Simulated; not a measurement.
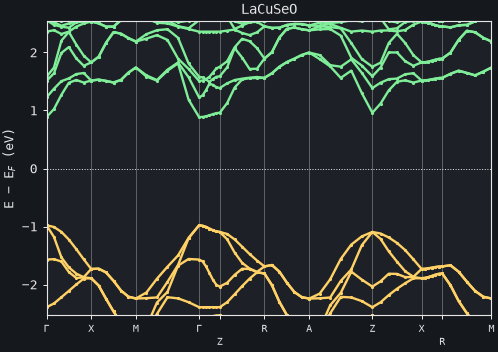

Band structure. Energies are counted from the Fermi level. The path runs straight from each named point to the next. The path has few k points, so lines between them are rough.

Question: What lattice type does the k path imply?

Answer: A primitive tetragonal lattice: the path Γ–X–M–Γ–Z–R–A–Z–X–R–M runs through the special points of its Brillouin zone.

Structure: LaCuSeO, space group P4/nmm, 8 atoms in the cell, a database entry, rescaled.

Computed with an electronic-structure code: DFT with r2SCAN, PAW plane waves, no spin polarisation, 6×6×3 k mesh, 500 eV cutoff, Fermi-Dirac smearing of 0.1 eV.

Question: Read off the fundamental gap and say whether it is direct.

Answer: The bands leave a gap. The gap along this path is 1.86 eV and direct: both edges lie at Γ.

Question: How much do the top valence band and the lowest conduction band disperse along the path?

Answer: The top valence band spans 1.3 eV and the lowest conduction band 1.1 eV.

Question: What are the direct gaps at A, Γ and X?

Answer: The direct gaps are 4.24 eV at A, 1.86 eV at Γ and 3.25 eV at X.

The atoms aren't at rest in this cell (largest force 0.6 eV/Å), so the relaxed material can differ.

Timing: the run behind this (8 atoms in its input) took 98 s of wall time on one thread (processor not recorded). The program was a development build.
